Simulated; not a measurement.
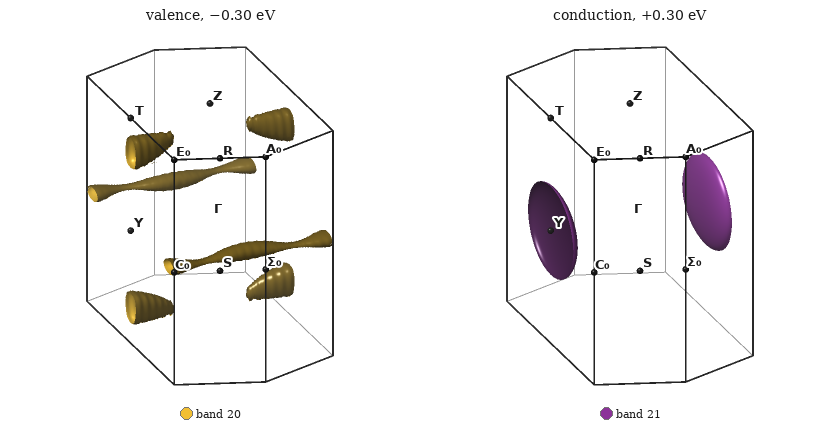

GeS (Cmcm): constant-energy surfaces at both band edges (energies from each edge).

Method: DFT PBE, scalar-relativistic, plane waves, PAW; levels and slopes on a dense k mesh at the converged density. No spin polarisation. k mesh for the levels: 20×20×18. The geometry was not relaxed. The cell comes from a database of computed structures, not from a measurement.

Masses come from a second pass at points close to the extrema; at the energies drawn a band may no longer be parabolic.

What kind of gap has this crystal, and what size does the calculation give?

The gap is indirect, 0.49 eV at this level of theory (semilocal functionals give gaps that are too small, and can reorder valleys that lie close).

Give the valleys and their effective masses.

Valence band (extrema up to 0.30 eV from the edge): two equivalent maxima on the T–Y line, principal masses 0.096, 0.11 and 0.50 mₑ; two equivalent maxima on the Y–C₀ line, 0.14 eV below the edge, principal masses 0.062, 0.17 and 0.59 mₑ; two equivalent maxima on the Σ₀–Γ line, 0.18 eV below the edge, principal masses 0.12, 0.15 and 2.23 mₑ. Band 20 forms the valence edge.
Conduction band (extrema up to 0.30 eV from the edge): one minimum at Y, nearly flat in one direction, with masses 0.11 and 1.36 mₑ across. Band 21 forms the conduction edge.

The run (self-consistency and the dense mesh) took 3.7 min on 1 thread of Arm Neoverse N1, on a shared host, peak memory 1.2 GiB.
